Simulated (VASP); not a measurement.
## Geometry relaxation of NiGe (part 3 of 3)

The same run, continued: NiGe (8 atoms in the cell); Kohn-Sham DFT of a periodic cell, PBEsol, VASP PAW PBE potentials, recommended (VASP 6.6.1); cutoff 600 eV, 8×12×8 k-mesh, methfessel-paxton of 0.1 eV. The structure derives from an entry of the Crystallography Open Database. The run did not end well.

Geometry of the input (Å; fractional positions):
```
5.3810  0.0000  0.0000
0.0000  3.4280  0.0000
0.0000  0.0000  5.8110
Ni 0.9950  0.7500  0.1900
Ni 0.0050  0.2500  0.8100
Ni 0.5050  0.2500  0.6900
Ni 0.4950  0.7500  0.3100
Ge 0.8120  0.7500  0.5830
Ge 0.1880  0.2500  0.4170
Ge 0.6880  0.2500  0.0830
Ge 0.3120  0.7500  0.9170
```

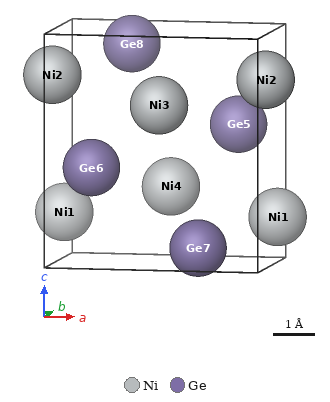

**Figure 1.** The input geometry (spheres-only view of the cell of the calculation, seen slightly off an axis; atoms are numbered from 1 in the order of the input).

## Parts of OUTCAR, continued
```
--------------------------------------- Ionic step       12  -------------------------------------------

 number of electron      96.0000029 magnetization

------------------------ aborting loop because EDIFF is reached ----------------------------------------

  FORCE on cell =-STRESS in cart. coord.  units (eV):
  Direction    XX          YY          ZZ          XY          YZ          ZX
  --------------------------------------------------------------------------------------
  -------------------------------------------------------------------------------------
  Total       -0.0491966      0.1035174      0.1287127     -0.0000000      0.0000000      0.0000000
  in kB       -0.7514656      1.5812015      1.9660533     -0.0000000      0.0000000      0.0000000
  external PRESSURE =       0.9319297 kB  Pullay stress =       0.0000000 kB

 VOLUME and BASIS-vectors are now :
 -----------------------------------------------------------------------------
  energy-cutoff  :      600.00
  volume of cell :      104.89
      direct lattice vectors                 reciprocal lattice vectors
     5.333856015  0.000000000  0.000000000     0.187481626  0.000000000 -0.000000000
    -0.000000000  3.426981532  0.000000000    -0.000000000  0.291801981  0.000000000
     0.000000000  0.000000000  5.738304882     0.000000000 -0.000000000  0.174267492

 POSITION                                       TOTAL-FORCE (eV/Angst)
 -----------------------------------------------------------------------------------
      5.29724      2.57024      1.08499        -0.003279     -0.000000     -0.007400
      0.03662      0.85675      4.65331         0.003279      0.000000      0.007400
      2.70354      0.85675      3.95414         0.003279      0.000000     -0.007400
      2.63031      2.57024      1.78416        -0.003279     -0.000000      0.007400
      4.32605      2.57024      3.37272        -0.000382     -0.000000      0.003549
      1.00781      0.85675      2.36558         0.000382      0.000000     -0.003549
      3.67474      0.85675      0.50357         0.000382      0.000000      0.003549
      1.65912      2.57024      5.23473        -0.000382     -0.000000     -0.003549
 -----------------------------------------------------------------------------------
    total drift:                                0.000000      0.000000      0.000000

  FREE ENERGIE OF THE ION-ELECTRON SYSTEM (eV)
  ---------------------------------------------------
  free  energy   TOTEN  =       -47.2837170903 eV

  energy  without entropy=      -47.2840495300  energy(sigma->0) =      -47.28382790

--------------------------------------- Ionic step       13  -------------------------------------------

 number of electron      96.0000015 magnetization

 Free energy of the ion-electron system (eV)
  ---------------------------------------------------
  ext. energy  EPLUGINS =         0.00000000
  ---------------------------------------------------
  free energy    TOTEN  =       -47.28369121 eV

  energy without entropy =      -47.28347082  energy(sigma->0) =      -47.28361775

 E-fermi :   9.0694     XC(G=0): -12.8236     alpha+bet :-15.8234

 val. band max:        9.0645320623   @ k =   0.1250   0.2500   0.2500
 cond. band min:       9.0733712986   @ k =   0.3750   0.1667   0.0000
 fundamental gap:      0.0088392364
 Fermi energy:         9.0694154136

 k-point     1 :       0.0000    0.0000    0.0000
  band No.  band energies     occupation
      1     -15.5637      2.00000
      2     -15.5492      2.00000
      3     -15.5422      2.00000
      4     -15.5394      2.00000
      5     -15.5236      2.00000
      6     -15.5017      2.00000
      7     -15.5014      2.00000
      8     -15.4964      2.00000
      9     -15.4873      2.00000
     10     -15.4833      2.00000
     11     -15.4830      2.00000
     12     -15.4733      2.00000
     13     -15.4713      2.00000
     14     -15.4660      2.00000
     15     -15.4640      2.00000
     16     -15.4534      2.00000
     17     -15.4532      2.00000
     18     -15.4496      2.00000
     19     -15.4495      2.00000
     20     -15.4469      2.00000
     21      -4.1039      2.00000
     22      -0.7830      2.00000
     23       0.2611      2.00000
     24       0.5235      2.00000
     25       2.6460      2.00000
     26       3.2355      2.00000
     27       5.0139      2.00000
     28       5.3301      2.00000
     29       5.4343      2.00000
     30       5.4879      2.00000
     31       5.6368      2.00000
     32       5.8055      2.00000
     33       5.8694      2.00000
     34       6.2548      2.00000
     35       6.3705      2.00000
     36       6.4894      2.00000
     37       6.6520      2.00000
     38       6.9218      2.00000
     39       7.0070      2.00000
     40       7.0944      2.00000
     41       7.1858      2.00000
     42       7.1880      2.00000
     43       7.2732      2.00000
     44       7.2956      2.00000
     45       7.4061      2.00000
     46       7.9821      2.00000
     47       8.0905      2.00000
     48       8.1865      2.00000
     49       9.7712     -0.00000
     50       9.8594     -0.00000
     51      13.0459      0.00000
     52      13.1580      0.00000
     53      13.4839      0.00000
     54      13.7447      0.00000
     55      13.9012      0.00000
     56      14.9379      0.00000
     57      15.8393      0.00000

 k-point     2 :       0.1250    0.0000    0.0000
  band No.  band energies     occupation
      1     -15.5631      2.00000
      2     -15.5497      2.00000
      3     -15.5416      2.00000
      4     -15.5389      2.00000
      5     -15.5235      2.00000
      6     -15.5031      2.00000
      7     -15.5015      2.00000
      8     -15.4956      2.00000
      9     -15.4877      2.00000
     10     -15.4866      2.00000
     11     -15.4800      2.00000
     12     -15.4753      2.00000
     13     -15.4716      2.00000
     14     -15.4649      2.00000
     15     -15.4642      2.00000
     16     -15.4534      2.00000
     17     -15.4522      2.00000
     18     -15.4498      2.00000
     19     -15.4481      2.00000
     20     -15.4472      2.00000
     21      -4.0235      2.00000
     22      -0.9635      2.00000
     23       0.2997      2.00000
     24       0.3391      2.00000
     25       3.1188      2.00000
     26       3.1275      2.00000
     27       4.5709      2.00000
     28       5.3907      2.00000
     29       5.5762      2.00000
     30       5.5882      2.00000
     31       5.6224      2.00000
     32       5.7660      2.00000
     33       6.0104      2.00000
     34       6.1890      2.00000
     35       6.4084      2.00000
     36       6.5090      2.00000
     37       6.6793      2.00000
     38       6.8610      2.00000
     39       6.8759      2.00000
     40       7.0800      2.00000
     41       7.1261      2.00000
     42       7.1732      2.00000
     43       7.2791      2.00000
     44       7.3255      2.00000
     45       7.3815      2.00000
     46       7.8907      2.00000
     47       8.2286      2.00000
     48       8.3553      2.00000
     49       9.9927     -0.00000
     50      10.2724     -0.00000
     51      12.9775      0.00000
     52      13.1145      0.00000
     53      13.3072      0.00000
     54      13.6282      0.00000
     55      13.9301      0.00000
     56      14.4466      0.00000
     57      15.3991      0.00000

 k-point     3 :       0.2500    0.0000    0.0000
  band No.  band energies     occupation
      1     -15.5613      2.00000
      2     -15.5512      2.00000
      3     -15.5401      2.00000
      4     -15.5376      2.00000
      5     -15.5233      2.00000
      6     -15.5079      2.00000
      7     -15.5008      2.00000
      8     -15.4934      2.00000
      9     -15.4920      2.00000
     10     -15.4848      2.00000
     11     -15.4792      2.00000
     12     -15.4791      2.00000
     13     -15.4721      2.00000
     14     -15.4667      2.00000
     15     -15.4611      2.00000
     16     -15.4541      2.00000
     17     -15.4501      2.00000
     18     -15.4494      2.00000
     19     -15.4480      2.00000
     20     -15.4455      2.00000
     21      -3.7839      2.00000
     22      -1.5120      2.00000
     23       0.2329      2.00000
     24       0.3916      2.00000
     25       2.9033      2.00000
     26       3.8554      2.00000
     27       4.1165      2.00000
     28       5.3909      2.00000
     29       5.5943      2.00000
     30       5.7407      2.00000
     31       5.7550      2.00000
     32       5.8320      2.00000
     33       6.0126      2.00000
     34       6.1450      2.00000
     35       6.5271      2.00000
     36       6.5656      2.00000
     37       6.6223      2.00000
     38       6.6968      2.00000
     39       6.7947      2.00000
     40       7.0118      2.00000
     41       7.0437      2.00000
     42       7.1167      2.00000
     43       7.2952      2.00000
     44       7.3519      2.00000
     45       7.3604      2.00000
     46       7.7120      2.00000
     47       8.4394      2.00000
     48       8.9399      2.06955
     49      10.5590     -0.00000
     50      11.2667      0.00000
     51      12.3400      0.00000
     52      12.5441      0.00000
     53      13.2951      0.00000
     54      13.3163      0.00000
     55      13.9988      0.00000
     56      14.0194      0.00000
     57      14.9758      0.00000

 k-point     4 :       0.3750    0.0000    0.0000
  band No.  band energies     occupation
      1     -15.5588      2.00000
      2     -15.5534      2.00000
      3     -15.5379      2.00000
      4     -15.5363      2.00000
      5     -15.5224      2.00000
      6     -15.5144      2.00000
      7     -15.4996      2.00000
      8     -15.4953      2.00000
      9     -15.4903      2.00000
     10     -15.4829      2.00000
     11     -15.4828      2.00000
     12     -15.4798      2.00000
     13     -15.4719      2.00000
     14     -15.4687      2.00000
     15     -15.4585      2.00000
     16     -15.4551      2.00000
     17     -15.4503      2.00000
     18     -15.4491      2.00000
     19     -15.4464      2.00000
     20     -15.4439      2.00000
     21      -3.3907      2.00000
     22      -2.2063      2.00000
     23       0.3140      2.00000
     24       0.4625      2.00000
     25       2.7693      2.00000
     26       3.3075      2.00000
     27       4.9410      2.00000
     28       5.4601      2.00000
     29       5.5742      2.00000
     30       5.7931      2.00000
     31       5.7999      2.00000
     32       5.8920      2.00000
     33       5.9545      2.00000
     34       6.2486      2.00000
     35       6.3950      2.00000
     36       6.5671      2.00000
     37       6.6531      2.00000
     38       6.6642      2.00000
     39       6.7855      2.00000
     40       6.8855      2.00000
     41       7.0154      2.00000
     42       7.0463      2.00000
     43       7.3177      2.00000
     44       7.3546      2.00000
     45       7.3819      2.00000
     46       7.5539      2.00000
     47       8.9355      2.06748
     48       9.6791     -0.00000
     49      10.8875     -0.00000
     50      11.4379      0.00000
     51      11.7024      0.00000
     52      12.4910      0.00000
     53      12.8906      0.00000
     54      13.5209      0.00000
     55      13.8533      0.00000
     56      14.0180      0.00000
     57      15.1512      0.00000

 k-point     5 :       0.5000    0.0000    0.0000
  band No.  band energies     occupation
      1     -15.5560      2.00000
      2     -15.5560      2.00000
      3     -15.5362      2.00000
      4     -15.5362      2.00000
      5     -15.5197      2.00000
      6     -15.5197      2.00000
      7     -15.4978      2.00000
      8     -15.4978      2.00000
      9     -15.4867      2.00000
     10     -15.4867      2.00000
     11     -15.4811      2.00000
     12     -15.4811      2.00000
     13     -15.4706      2.00000
     14     -15.4706      2.00000
     15     -15.4565      2.00000
     16     -15.4565      2.00000
     17     -15.4499      2.00000
     18     -15.4499      2.00000
     19     -15.4442      2.00000
     20     -15.4442      2.00000
     21      -2.8558      2.00000
     22      -2.8558      2.00000
     23       0.4299      2.00000
     24       0.4299      2.00000
     25       2.8973      2.00000
     26       2.8973      2.00000
     27       5.4462      2.00000
     28       5.4462      2.00000
     29       5.5979      2.00000
     30       5.5979      2.00000
     31       5.8488      2.00000
     32       5.8488      2.00000
     33       6.1719      2.00000
     34       6.1719      2.00000
     35       6.3965      2.00000
     36       6.3965      2.00000
     37       6.7484      2.00000
     38       6.7484      2.00000
     39       6.7628      2.00000
     40       6.7628      2.00000
     41       7.0135      2.00000
     42       7.0135      2.00000
     43       7.3402      2.00000
     44       7.3402      2.00000
     45       7.4435      2.00000
     46       7.4435      2.00000
     47       9.8315     -0.00000
     48       9.8315     -0.00000
     49      10.5233     -0.00000
     50      10.5233     -0.00000
     51      12.2530      0.00000
     52      12.2530      0.00000
     53      13.6387      0.00000
     54      13.6387      0.00000
     55      13.7150      0.00000
     56      13.7150      0.00000
     57      15.4798      0.00000

 [... the levels of 18 k-points are left out ...]

 k-point    24 :       0.3750    0.3333    0.0000
  band No.  band energies     occupation
      1     -15.5563      2.00000
      2     -15.5537      2.00000
      3     -15.5318      2.00000
      4     -15.5296      2.00000
      5     -15.5195      2.00000
      6     -15.5103      2.00000
      7     -15.4998      2.00000
      8     -15.4967      2.00000
      9     -15.4808      2.00000
     10     -15.4807      2.00000
     11     -15.4714      2.00000
     12     -15.4712      2.00000
     13     -15.4676      2.00000
     14     -15.4653      2.00000
     15     -15.4624      2.00000
     16     -15.4603      2.00000
     17     -15.4585      2.00000
     18     -15.4521      2.00000
     19     -15.4443      2.00000
     20     -15.4439      2.00000
     21      -2.0782      2.00000
     22      -1.0167      2.00000
     23       0.6083      2.00000
     24       0.7619      2.00000
     25       3.6447      2.00000
     26       3.7534      2.00000
     27       3.8633      2.00000
     28       4.4822      2.00000
     29       5.1235      2.00000
     30       5.1764      2.00000
     31       5.7274      2.00000
     32       5.7490      2.00000
     33       5.9032      2.00000
     34       5.9770      2.00000
     35       6.1618      2.00000
     36       6.2365      2.00000
     37       6.3170      2.00000
     38       6.4151      2.00000
     39       6.7012      2.00000
     40       6.7330      2.00000
     41       7.1064      2.00000
     42       7.1378      2.00000
     43       7.2379      2.00000
     44       7.4016      2.00000
     45       7.6638      2.00000
     46       7.7223      2.00000
     47       7.9489      2.00000
     48       8.0883      2.00000
     49       9.3609     -0.00030
     50       9.7606     -0.00000
     51       9.9687     -0.00000
     52      10.5911     -0.00000
     53      11.5880      0.00000
     54      12.7238      0.00000
     55      13.5133      0.00000
     56      14.3865      0.00000
     57      15.3894      0.00000

 [... further k-points ...]

------------------------ aborting loop because EDIFF is reached ----------------------------------------

  FORCE on cell =-STRESS in cart. coord.  units (eV):
  Direction    XX          YY          ZZ          XY          YZ          ZX
  --------------------------------------------------------------------------------------
  -------------------------------------------------------------------------------------
  Total       -0.1256032      0.0644964      0.0249961      0.0000000      0.0000000      0.0000000
  in kB       -1.9186615      0.9852205      0.3818295      0.0000000      0.0000000      0.0000000
  external PRESSURE =      -0.1838705 kB  Pullay stress =       0.0000000 kB

 VOLUME and BASIS-vectors are now :
 -----------------------------------------------------------------------------
  energy-cutoff  :      600.00
  volume of cell :      104.88
      direct lattice vectors                 reciprocal lattice vectors
     5.318028446  0.000000000  0.000000000     0.188039611  0.000000000 -0.000000000
    -0.000000000  3.441373976  0.000000000    -0.000000000  0.290581613  0.000000000
     0.000000000  0.000000000  5.730998608     0.000000000 -0.000000000  0.174489660

 POSITION                                       TOTAL-FORCE (eV/Angst)
 -----------------------------------------------------------------------------------
      5.28119      2.58103      1.08251        -0.007525     -0.000000     -0.013504
      0.03684      0.86034      4.64849         0.007525      0.000000      0.013504
      2.69585      0.86034      3.94800         0.007525      0.000000     -0.013504
      2.62218      2.58103      1.78299        -0.007525     -0.000000      0.013504
      4.31732      2.58103      3.37614        -0.032466     -0.000000     -0.022989
      1.00071      0.86034      2.35486         0.032466      0.000000      0.022989
      3.65972      0.86034      0.51064         0.032466      0.000000     -0.022989
      1.65831      2.58103      5.22036        -0.032466     -0.000000      0.022989
 -----------------------------------------------------------------------------------
    total drift:                                0.000000      0.000000     -0.000000

  FREE ENERGIE OF THE ION-ELECTRON SYSTEM (eV)
  ---------------------------------------------------
  free  energy   TOTEN  =       -47.2836912096 eV

  energy  without entropy=      -47.2834708191  energy(sigma->0) =      -47.28361775
```

## Outcome

```tsv
quantity	value
outcome	stopped at the time limit
space group (tolerance 0.01 Å)	Pnma (62)
wall time	1.8 h
```

The run was cut off by its time limit, so the output is incomplete.

Hardware used: one NVIDIA H100 GPU, with one MPI rank of AMD EPYC 7R13 (Zen 3). The host and GPU were shared with other jobs.
